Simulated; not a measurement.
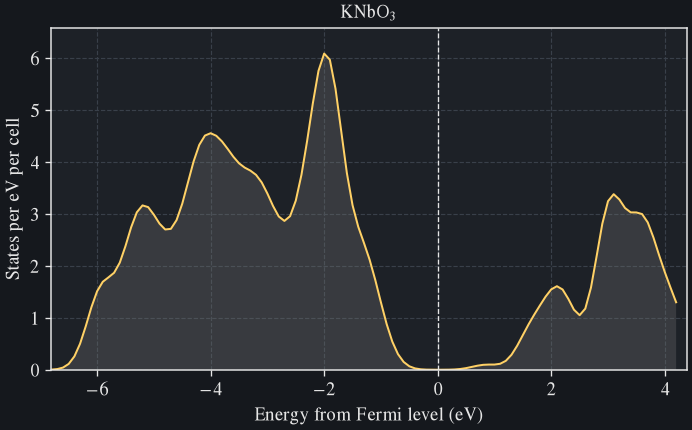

Density of states. Energies are counted from the Fermi level. The DOS curve is built from the levels of the k mesh with Gaussians 0.55 eV wide, which also blur the band edges; ripples of that width can come from the mesh.

System: KNbO$_{3}$, space group P4mm (No. 99), 5 atoms in the cell, relaxed with r2SCAN.

Space group P4mm (No. 99). a = 3.975 Å, b = 3.975 Å, c = 4.107 Å, α = 90.00°, β = 90.00°, γ = 90.00°
```
atom  site  symmetry       x       y       z
   K    1a       4mm  0.0000  0.0000  0.0145
  Nb    1b       4mm  0.5000  0.5000  0.4972
   O    1b       4mm  0.5000  0.5000  0.0480
   O    2c      2mm.  0.5000  0.0000  0.5412
```

Method: PBE, built-in PAW set, no spin polarisation, no spin-orbit coupling, 6×6×6 k mesh, 420 eV cutoff, Fermi-Dirac smearing of 0.02 eV.

Is there a gap at the Fermi level, and how wide?

Answer. There is a gap; over the k points computed it is 1.62 eV (indirect; the smallest direct gap on the k mesh is 2.49 eV).

Where is the tallest peak of the filled states in the window?

Answer. Within the window shown, the tallest peak of the filled states lies 1.2 eV under the valence-band top, at about 6.1 states per eV and cell.

LDA, GGA and most meta-GGA functionals understate gaps. The cell is at 4 GPa in this functional.

Time and hardware: the PBE band structure behind this (5 atoms in its input) took 3.7 s of wall time on 4 threads of Arm Neoverse V1. The command was `dft run input.yaml --threads 4 --pin off --max-ram 7372MiB --backend cpu --events-out ev --progress --plain --runs-dir out`. The host was shared, and the program was a development build.
